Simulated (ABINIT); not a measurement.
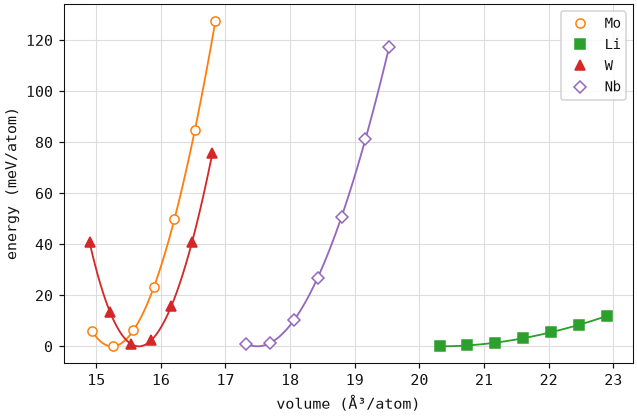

Calculation (ABINIT 10.8.3): plane-wave DFT, no spin polarisation; energies at scaled volumes of the given cell, shape and fractions fixed, counted from the fit's minimum, third-order Birch-Murnaghan fit. Level: SOGGA.

- occupations: Fermi–Dirac
- smearing width: 0.05 eV
- potentials: JTH PAW PBE v2.0

Caption: Energy against volume, with one curve for each element, for Li, Mo, Nb and W (all in space group Im-3m (No. 229)).

Settings that differ: Mo: wave cutoff 408 eV, k mesh 12×12×12; Li: wave cutoff 408 eV, k mesh 11×11×11; W: wave cutoff 435 eV, k mesh 12×12×12; Nb: wave cutoff 435 eV, k mesh 11×11×11.

The fitted equilibrium volumes, smallest first, are Mo 15.245, W 15.658, Nb 17.490, Li 20.328 Å³/atom. The fitted bulk moduli, smallest first, are Li 13.7, Nb 185.0, Mo 292.9, W 326.8 GPa.

Keep in mind: the fit and the printed pressures may not fully agree, or the minimum may lie near the end of the range (Li); pressures at fixed basis lie under the slope of the energies.

Cost: 4 timed runs behind this (SOGGA equation of state) needed 36 to 55 s of wall time each, on one thread of Arm Neoverse V1 or Intel Xeon Platinum 8488C (Sapphire Rapids). Launch command: `abinit run.abi > log 2>&1`. The hosts were shared with other jobs.
